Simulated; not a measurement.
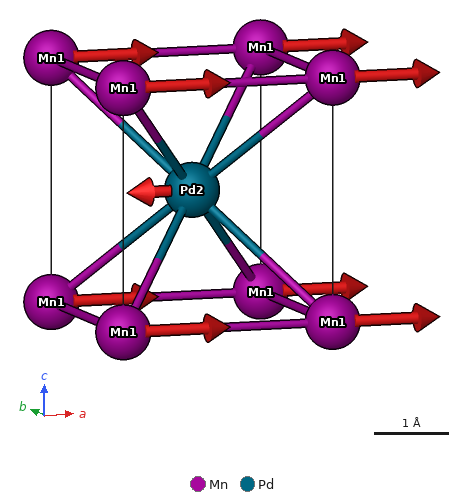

One vibrational mode of a crystal of MnPd at the zone centre. Displacements are drawn as red arrows; their common scale and sign are arbitrary. Style: ball-and-stick. Shown: the cell of the calculation, slightly off an axis.

Theory: DFT PBE, scalar-relativistic, plane waves, PAW. Settings: plane-wave cutoff 420 eV; k-point mesh 20 × 20 × 16; occupations gaussian; smearing width 0.2 eV; collinear spin.

The frequencies depend somewhat on the k-mesh and the smearing.

What mode is this, and where does it lie in the spectrum?

This is the E_u mode (doubly degenerate; one member of the set is drawn) at 184 cm⁻¹, the lowest optical level, infrared-active by symmetry. The Mn sublattice moves against the Pd sublattice, along a; the kinetic energy is shared as Mn 66 %, Pd 34 %. The crystal is a metal, so free carriers screen the infrared response.

Time and hardware: the PBE phonon run behind this needed 17 min (wall time) on one thread of Arm Neoverse V2, with a peak memory of 2.3 GiB. The host was shared with other jobs. The program was a development build.
